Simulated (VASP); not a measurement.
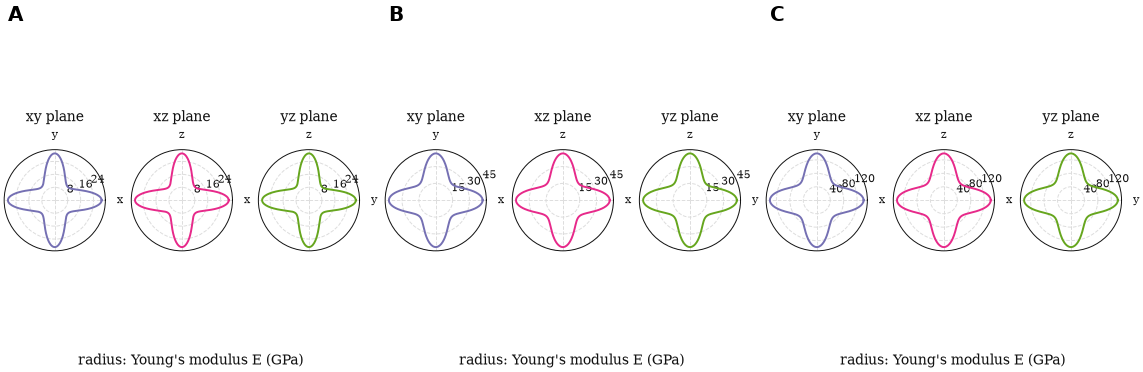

Each panel shows the Young's modulus as a function of direction in the xy, xz and yz planes for one of these solids: CdF₂, Fm-3m (No. 225), 13.1 Å³/atom; KCl, Fm-3m (No. 225), 30.6 Å³/atom; KI, Fm-3m (No. 225), 43.2 Å³/atom.

Method: plane-wave DFT, no spin polarisation; elastic constants in Voigt order on the axes of the given cell (VASP 6.6.1). Level: PBEsol.

Question: Which panel belongs to which solid?

Answer: A is KI (E along x, y, z: 29, 29, 29 GPa); B is KCl (E along x, y, z: 41.7, 41.7, 41.7 GPa); C is CdF₂ (E along x, y, z: 139, 139, 139 GPa).

Run times: 3 timed runs behind this (PBEsol elastic-constant) took 8.8 to 12 min of wall time each, on 1 to 2 MPI ranks of AMD EPYC 9R45 (Zen 5) or Intel Xeon 6975P-C (Granite Rapids). Shared hosts.
